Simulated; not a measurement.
Si₂W: several calculations on one system

### Relaxation

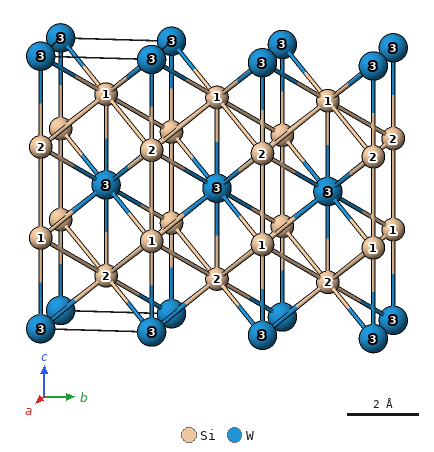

Starting structure of solid Si2W (set up in I4/mmm). Style: ball-and-stick. Shown: the conventional cell (2 times the calculation's cell), repeated 1 × 3 × 1 with one cell outlined, slightly off an axis. Lengths and directions refer to the drawn axes.

Level of theory: DFT r2SCAN, scalar-relativistic, plane waves, PAW.

Input
```yaml
crystal:
  lattice:
    - [-1.606, 1.606, 3.94]
    - [1.606, -1.606, 3.94]
    - [1.606, 1.606, -3.94]
  atoms:
    - { symbol: Si, position: [0.333, 0.333, 0.0] }
    - { symbol: Si, position: [0.667, 0.667, 0.0] }
    - { symbol: W, position: [0.0, 0.0, 0.0] }
basis:
  ecutwfc: 500
kpoints:
  mp_grid: { grid: [18, 18, 18] }
hamiltonian:
  xc: r2scan
scf:
  occupations: { method: gaussian, width: 0.1 }
output:
  forces: true
  stress: true
  eigenvalues: true
  write_density: true
  write_potential: true
  elf: true
  volumetric_format: npy
relax:
  adjacent_minimum: "off"
  f_tol: 0.005
  max_steps: 80
  cell: { stress_tol: 0.05 }
```

Launched with:
```bash
dft run input.yaml --threads 1 --pin off --max-ram 2560MiB --backend cpu --events-out ev --progress --plain --runs-dir out
```

What does the optimiser find from here?

Answer. The largest moves relative to the cell, 0.014 Å, are those of Si1 and Si2. Si1 goes along +c. W stays in place. The volume changes by −1.0 %, with a = b 3.212 → 3.211 Å (0.0 %), c 7.880 → 7.805 Å (−1.0 %). Near-neighbour distances that change, for instance: Si1–Si2 2.632 → 2.578 Å, Si1–W3 2.625 → 2.611 Å, Si1–Si2 (another image) 2.621 → 2.629 Å. The space group stays I4/mmm (No. 139). After 4 accepted moves (5 points after the start) the energy has fallen by 4.0 meV per atom. The largest force component goes from 0.33 to 0.00015 eV/Å. Pressure: −2.86 GPa at the start and 0.00 GPa at the end. At 1 point the geometry stayed and the basis and grid were re-selected for the new cell (energy shift of less than 0.05 meV per atom at most each time).

History of the run:

```json
{"step": "0", "E − E(0), meV/atom": "0.00", "largest force component, eV/Å": "0.3265", "pressure, GPa": "-2.86", "volume, Å³/atom": "13.550", "note": ""}
{"step": "1", "E − E(0), meV/atom": "-3.31", "largest force component, eV/Å": "0.0299", "pressure, GPa": "1.41", "volume, Å³/atom": "13.346", "note": ""}
{"step": "2", "E − E(0), meV/atom": "-4.05", "largest force component, eV/Å": "0.0224", "pressure, GPa": "0.06", "volume, Å³/atom": "13.409", "note": ""}
{"step": "3", "E − E(0), meV/atom": "-4.06", "largest force component, eV/Å": "0.0063", "pressure, GPa": "0.01", "volume, Å³/atom": "13.414", "note": ""}
{"step": "4", "E − E(0), meV/atom": "-4.06", "largest force component, eV/Å": "0.0002", "pressure, GPa": "0.00", "volume, Å³/atom": "13.414", "note": ""}
{"step": "5", "E − E(0), meV/atom": "-4.03", "largest force component, eV/Å": "0.0001", "pressure, GPa": "0.00", "volume, Å³/atom": "13.414", "note": "same geometry, new basis"}
```

The end point in the same view:

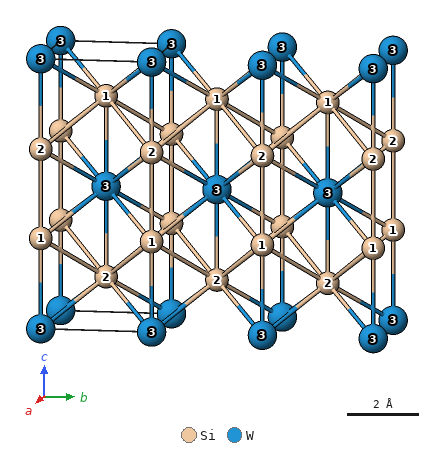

### Relaxation

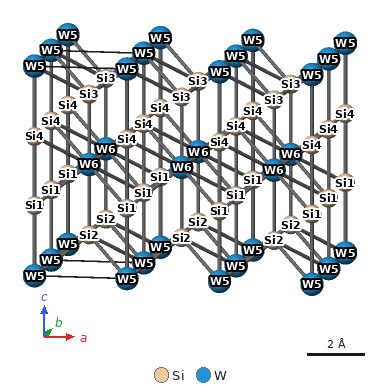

Starting structure of crystalline Si2W (set up in I4/mmm). Style: ball-and-stick. Shown: the cell of the calculation, repeated 3 × 2 × 1 with one cell outlined, slightly off an axis.

Case: biaxial strain in the a-b plane of +4.5 %; c and atoms relaxed.

These are results of DFT r2SCAN, scalar-relativistic, plane waves, PAW, not measurements.

Input
```yaml
crystal:
  lattice:
    - [3.3558012921, 0.0, 0.0]
    - [0.0, 3.3558012921, 0.0]
    - [0.0, 0.0, 7.5938915594]
  atoms:
    - { symbol: Si, position: [0.0, 0.0, 0.3354944298] }
    - { symbol: Si, position: [0.5, 0.5, 0.1645055702] }
    - { symbol: Si, position: [0.5, 0.5, 0.8354944298] }
    - { symbol: Si, position: [0.0, 0.0, 0.6645055702] }
    - { symbol: W, position: [0.0, 0.0, 0.0] }
    - { symbol: W, position: [0.5, 0.5, 0.5] }
basis:
  ecutwfc: 500
kpoints:
  mp_grid: { grid: [12, 12, 6] }
hamiltonian:
  xc: r2scan
scf:
  occupations: { method: gaussian, width: 0.1 }
output:
  forces: true
  stress: true
  eigenvalues: true
relax:
  adjacent_minimum: "off"
  f_tol: 0.008
  max_steps: 40
  cell: { stress_tol: 0.015, fix: [a, b, gamma] }
```

Launched with:
```bash
dft run input.yaml --threads 1 --pin off --max-ram 2560MiB --backend cpu --events-out ev --progress --plain --runs-dir out
```

Predict the outcome.

Answer. No atom moves by more than 0.005 Å relative to the cell. The drawn cell changes as follows: a = b unchanged at 3.356 Å, c 7.594 → 7.705 Å (+1.5 %); the volume changes by +1.5 %. Some distances before and after: Si1–W5 2.548 → 2.587 Å, Si1–Si4 2.498 → 2.531 Å, Si1–W6 2.682 → 2.689 Å. The space group stays I4/mmm (No. 139). Over 3 accepted moves (4 points after the start) the energy falls by 5.5 meV per atom. Largest force component: 0.013 eV/Å at the start, 0.00047 eV/Å at the end. The pressure goes from −9.82 to −13.18 GPa. At 1 point the geometry stayed and the basis and grid were re-selected for the new cell (energy shift of less than 0.05 meV per atom at most each time). Cost: 74 s on 1 thread of Intel(R) Xeon(R) 6975P-C (Granite Rapids) (shared host), peak memory 0.77 GiB.

History of the run:

```csv
step,"E − E(0), meV/atom","largest force component, eV/Å","pressure, GPa","volume, Å³/atom",note
0,0.00,0.0132,-9.82,14.253,
1,-4.96,0.0008,-14.11,14.524,
2,-5.43,0.0016,-13.25,14.466,
3,-5.44,0.0005,-13.18,14.462,
4,-5.48,0.0005,-13.18,14.462,"same geometry, new basis"
```

The end point in the same view:

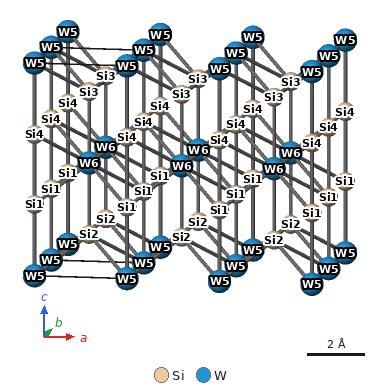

### A change

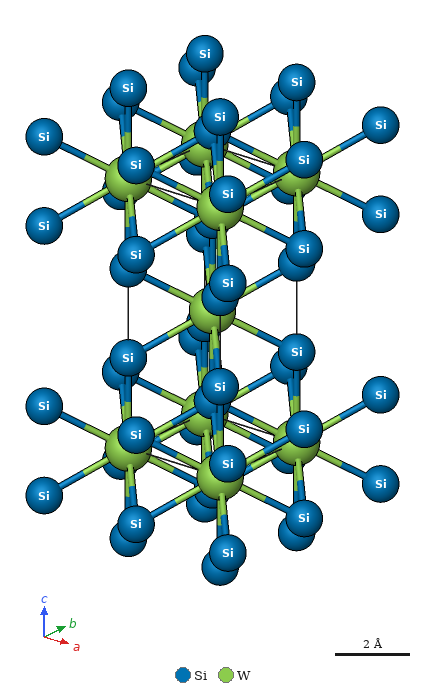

This is a crystal of Si₂W (set up in I4/mmm). Style: ball-and-stick. Shown: the cell of the calculation, from a free direction.

Method: DFT PBE, scalar-relativistic, plane waves, PAW. (plane-wave cutoff 420 eV; k-point mesh 12 × 12 × 6; occupations gaussian; smearing width 0.1 eV; no spin polarisation)

The variant: Uniaxial strain along a, −3.0 %, is applied. The b and c axes and the atoms are relaxed.

**What does the calculation give for the changed structure?**

The volume changes by −1.8 %, with a 3.229 → 3.132 Å (−3.0 %), b 3.229 → 3.255 Å (+0.8 %), c 7.867 → 7.902 Å (+0.4 %). No atom moves by more than 0.005 Å relative to the cell. Near-neighbour distances before and after: Si–W 2.629 → 2.611 to 2.641 Å. The space group (tolerance 0.01 Å) goes from I4/mmm (No. 139) to Immm (No. 71). Energy change: +14.8 meV per atom. The pressure goes from 0.1 to 4.0 GPa. The principal stresses (compression positive) are 11.9 GPa along a and none across it.

The changed structure in the same view:

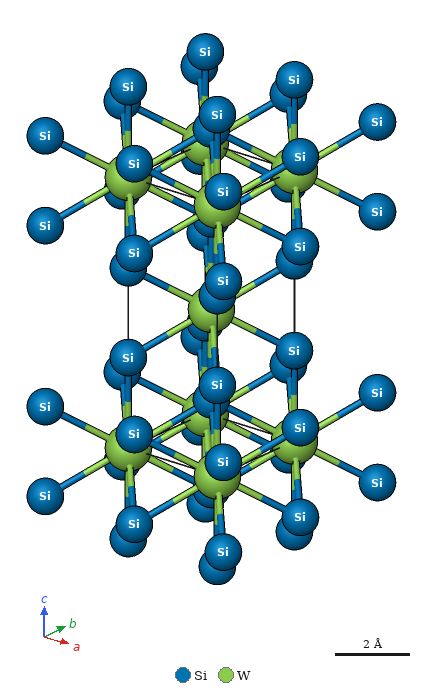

### Series

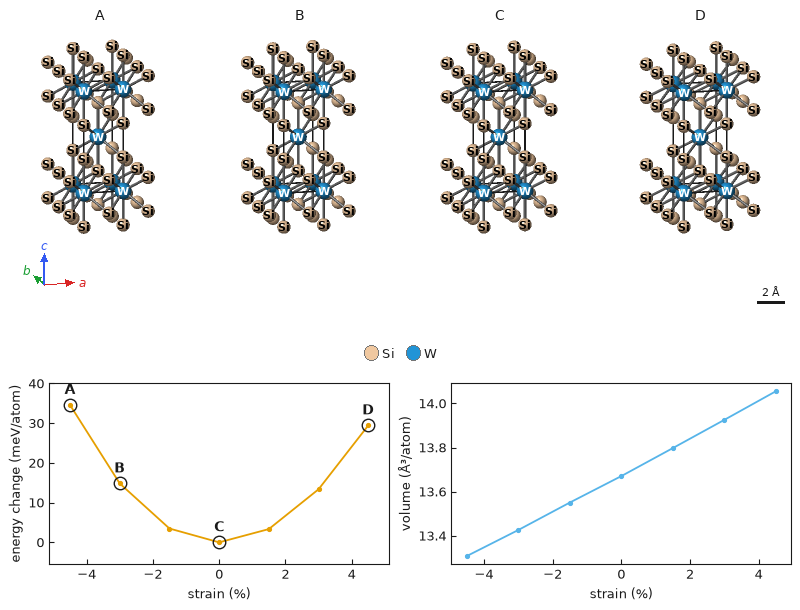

Members of a series of calculations on crystalline Si2W (set up in I4/mmm), marked on the first curve. Style: ball-and-stick. Shown: the cell of the calculation, slightly off an axis.

Theory: DFT PBE, scalar-relativistic, plane waves, PAW. (plane-wave cutoff 420 eV; k-point mesh 12 × 12 × 6; occupations gaussian; smearing width 0.1 eV; no spin polarisation)

> Which kind of strain is it, and how does the structure respond?

Uniaxial strain along a; b, c and atoms relaxed. A (strain −4.5 %): energy change 34.6 meV/atom, volume 13.31 Å³ per atom. B (strain −3.0 %): energy change 14.8 meV/atom, volume 13.43 Å³ per atom. C (strain 0.0 %): energy change 0.0 meV/atom, volume 13.67 Å³ per atom. D (strain 4.5 %): energy change 29.4 meV/atom, volume 14.06 Å³ per atom. The rest compares A with D. The volume changes by +5.6 %, with a 3.084 → 3.374 Å (+9.4 %), b 3.269 → 3.194 Å (−2.3 %), c 7.921 → 7.824 Å (−1.2 %). Some distances before and after: Si–W 2.603 → 2.658 Å, Si–W 2.647 → 2.621 Å.

### Series

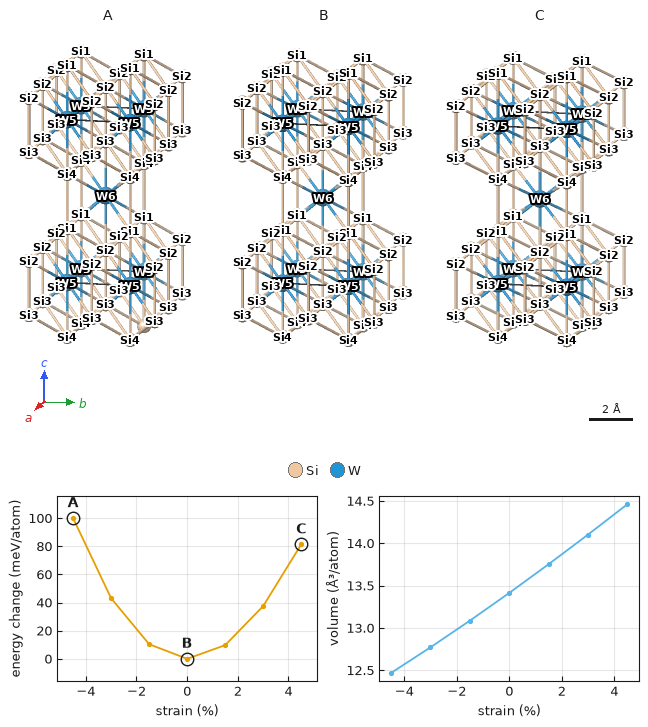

Members of a series of calculations on crystalline Si₂W (set up in I4/mmm), marked on the first curve. The picture is a ball-and-stick view of the cell of the calculation, seen slightly off an axis.

All numbers below come from DFT r2SCAN, scalar-relativistic, plane waves, PAW. (plane-wave cutoff 500 eV; k-point mesh 12 × 12 × 6; occupations gaussian; smearing width 0.1 eV; no spin polarisation)

Which kind of strain is it, and how does the structure respond?

Answer. Biaxial strain in the a–b plane, c and atoms relaxed. A (strain −4.5 %): energy change 100.0 meV/atom, volume 12.47 Å³ per atom. B (strain 0.0 %): energy change 0.0 meV/atom, volume 13.41 Å³ per atom. C (strain 4.5 %): energy change 81.3 meV/atom, volume 14.46 Å³ per atom. The rest compares A with C. The volume changes by +16.0 %, with a = b 3.067 → 3.356 Å (+9.4 %), c 7.955 → 7.705 Å (−3.1 %). Some distances before and after: Si–Si 2.543 → 2.716 Å, Si–W 2.541 → 2.689 Å, Si–Si 2.649 → 2.531 Å.
